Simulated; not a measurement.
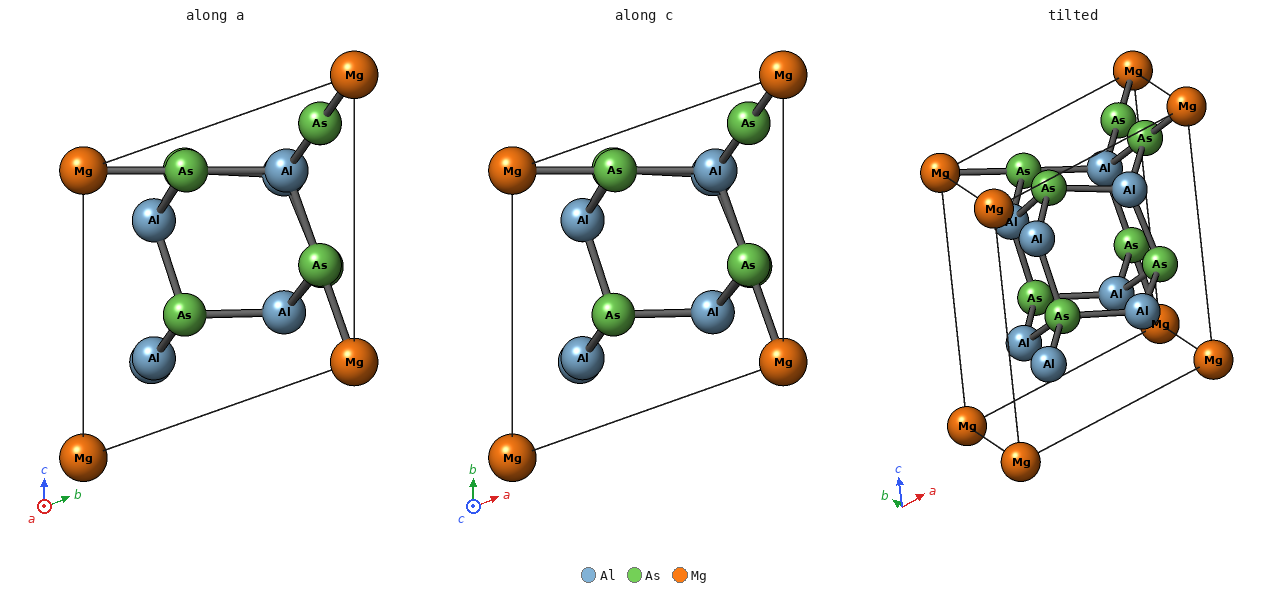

This ball-and-stick model is shown along the a axis, along the c axis and slightly off an axis. Atoms at the boundary of the simulation cell (the box) are drawn once for each face, edge or corner they touch. Cell: a = 8.027 Å, b = 8.027 Å, c = 8.027 Å, α = 60.00°, β = 60.00°, γ = 60.00°.

Describe the arrangement of the atoms.

The formula is MgAl$_{8}$As$_{8}$. Cell content 1 Mg, 8 Al, 8 As; Z = 1. Each Al atom is coordinated by four As in a tetrahedral arrangement at about 2.4 to 2.5 Å. Around each Mg lie four As in a tetrahedral arrangement at about 2.5 Å. The bonds build a three-dimensional framework.

The model was built from a structure listed in the Materials Project, repeated into a supercell with a point defect put in. Later steps of the study changed the cell or its atoms. It went into a calculation with the program.

A run of the PBEsol path search behind this (17 atoms in its input) took 5.8 min on 4 threads of Arm Neoverse V2, with a peak memory of 2.1 GiB. The host was shared, so the time is rough. The program was a development build.
